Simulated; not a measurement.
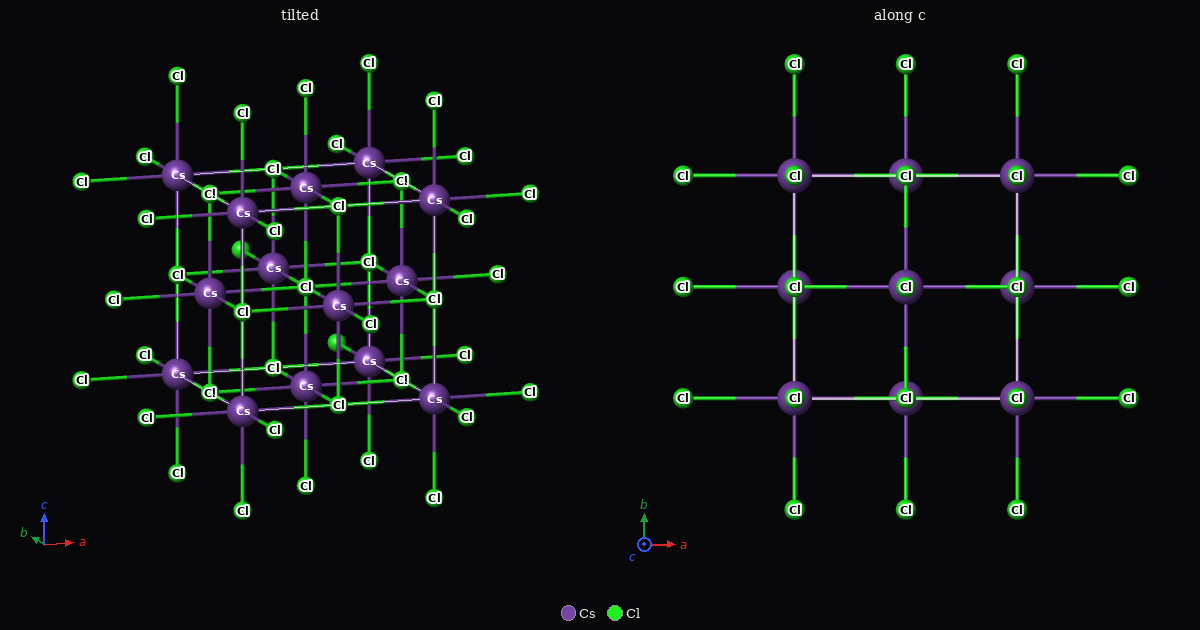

Ball-and-stick drawing of the structure, looking slightly off an axis and along the c axis. The box is the conventional unit cell; atoms on or close to its faces, edges and corners are drawn wherever they repeat. Some neighbours outside the box are added.

CsCl, space group Fm-3m (No. 225), a = 7.01 Å, b = 7.01 Å, c = 7.01 Å, α = 90.00°, β = 90.00°, γ = 90.00°.

All computed values are from the program, DFT r2SCAN, scalar-relativistic, plane waves, PAW. Settings: an energy cutoff of 500 eV, k-points about 0.22 Å⁻¹ apart, Gaussian smearing of 0.05 eV, no spin polarisation.

Classify it as metallic or gapped, with the value.

An insulator at this level, with a gap of 5.47 eV on the k-mesh (the true edges may lie between mesh points, so the gap can be somewhat smaller).

Would the cell expand or shrink if it could?

The computed pressure is 0.0 GPa, close to zero.

The cell started as a structure as deposited in the Crystallography Open Database. Earlier steps of the study may have refined or changed the cell and positions. It was run through an electronic-structure code as a DFT input.

The r2SCAN single point behind this (8 atoms in its input) took 26 s of wall time on one thread (processor not recorded). The program was a development build.
